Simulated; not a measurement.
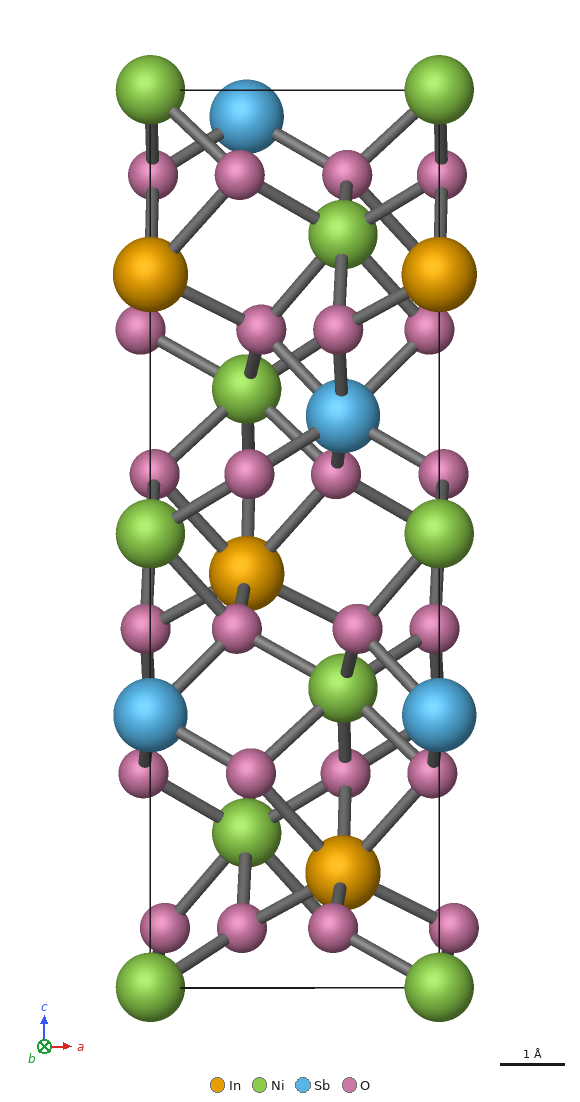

This ball-and-stick model is shown along the b axis. The wireframe shows the conventional unit cell.

Lattice: a = 5.217 Å, b = 5.217 Å, c = 14.042 Å, α = 90.00°, β = 90.00°, γ = 120.00°.

A stick is drawn for In–O up to 2.70 Å, Ni–O up to 2.47 Å, O–Sb up to 2.53 Å (cut-off distances).

The composition is InNi$_{2}$SbO$_{6}$.

> What kind of lattice is this?

Rhombohedral (trigonal R) lattice; the crystal system is trigonal.

> How is Ni coordinated?

Six O in a distorted octahedral arrangement at about 2.0 to 2.1 Å. Not all metal-metal contacts are counted.

> What is Sb bonded to?

Six O in a distorted octahedral arrangement at about 2.0 Å. Not all metal-metal contacts are counted.

> Does the bonding give isolated units, chains, sheets or a framework?

The bonds build a three-dimensional framework.

The initial geometry was a structure listed in the Materials Project. Earlier steps of the study, as a rule a relaxation of our own, may have changed the cell and positions, so they can lie some per cent off the listed ones. An electronic-structure calculation with the program was run on it.

A run of the calculation behind this (10 atoms in its input, 2 SCF iterations) took 4.9 min (wall time) on 2 threads of AMD EPYC 7B13 (Zen 3), with a peak memory of 1.7 GiB. The host was shared, so the time is rough. The program was a development build.
